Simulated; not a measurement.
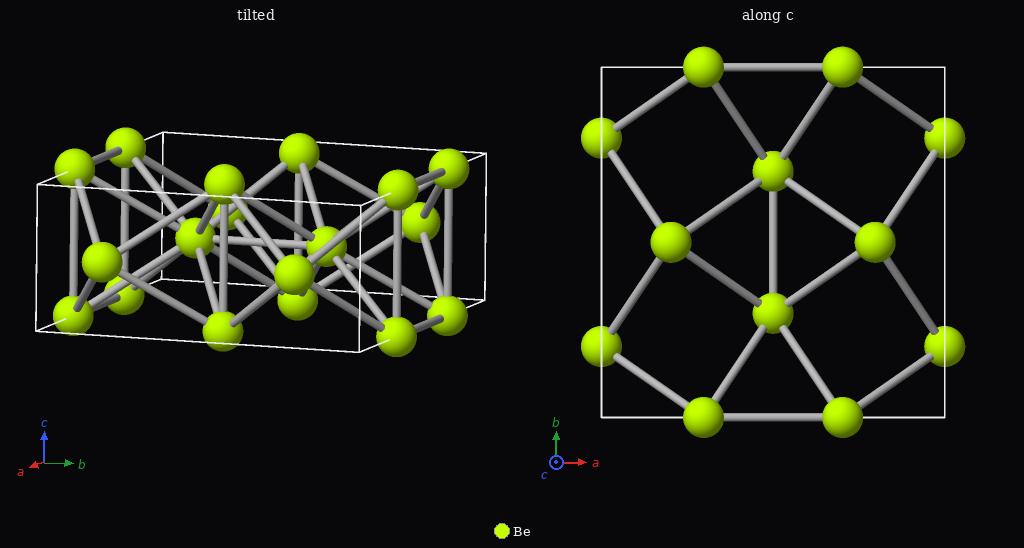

A ball-and-stick rendering, viewed slightly off an axis and along the c axis. The lines enclose the conventional unit cell; boundary atoms appear with their images.

Cell dimensions are a = 5.246 Å, b = 5.352 Å, c = 2.282 Å, α = 90.00°, β = 91.63°, γ = 90.00°.

The bonds drawn are Be–Be up to 2.34 Å (cut-off distances).

> Count the atoms in the cell.

8 (beryllium), counting shared atoms by their share.

> Lattice type?

Base-centred monoclinic.

> Which of the 230 space groups is it?

C2/m (No. 12), with Be on 4i and Be on 4h.

> What kind of network do the bonds form?

The bonds build a three-dimensional framework.

Its origin is a structure listed in the Materials Project. The cell was then strained or its atoms displaced on purpose. It went into a calculation with the program.

Run time: the run behind this (4 atoms in its input) took 15 s of wall time on one thread of Arm Neoverse V1, with a peak memory of 0.44 GiB. The host was shared, so the time is rough. The program was a development build.
